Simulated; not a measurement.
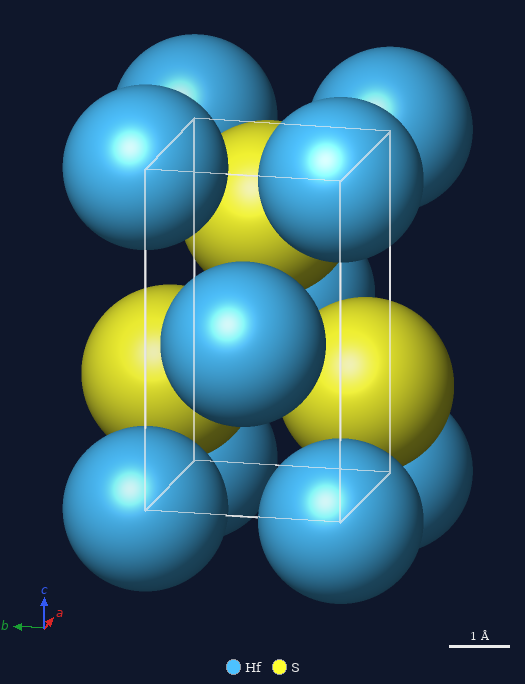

Structure drawing (space-filling), viewed from a general direction. The frame is the conventional unit cell; atoms at its boundary are shown with their periodic copies. Cell: a = 3.429 Å, b = 3.402 Å, c = 5.966 Å, α = 90.00°, β = 90.00°, γ = 90.00°.

- Its composition is HfS.
- The lattice is base-centred orthorhombic and the space group Amm2 (No. 38).
- Content of the cell: 2 Hf, 2 S (Z = 2).
- The Hf atoms are each bonded to six S in a trigonal prismatic arrangement at about 2.6 Å. About every S there are six Hf in a trigonal prismatic arrangement at about 2.6 Å. Some metal-metal contacts may not be counted.

It derives from a structure listed in the Materials Project. The cell was then strained or its atoms displaced on purpose. It went into a calculation with the program.

At this level of theory the cell isn't at rest (stretched, at -6 GPa), so its distances can differ from those at equilibrium, the more so the softer the solid.

Run time: the PBEsol single point behind this (2 atoms in its input) took 48 s of wall time on one thread (processor not recorded). Launch command: `dft run input.yaml --threads 1 --pin off --max-ram 1331MiB --backend cpu --events-out ev --progress --plain --runs-dir out`. The program was a development build.
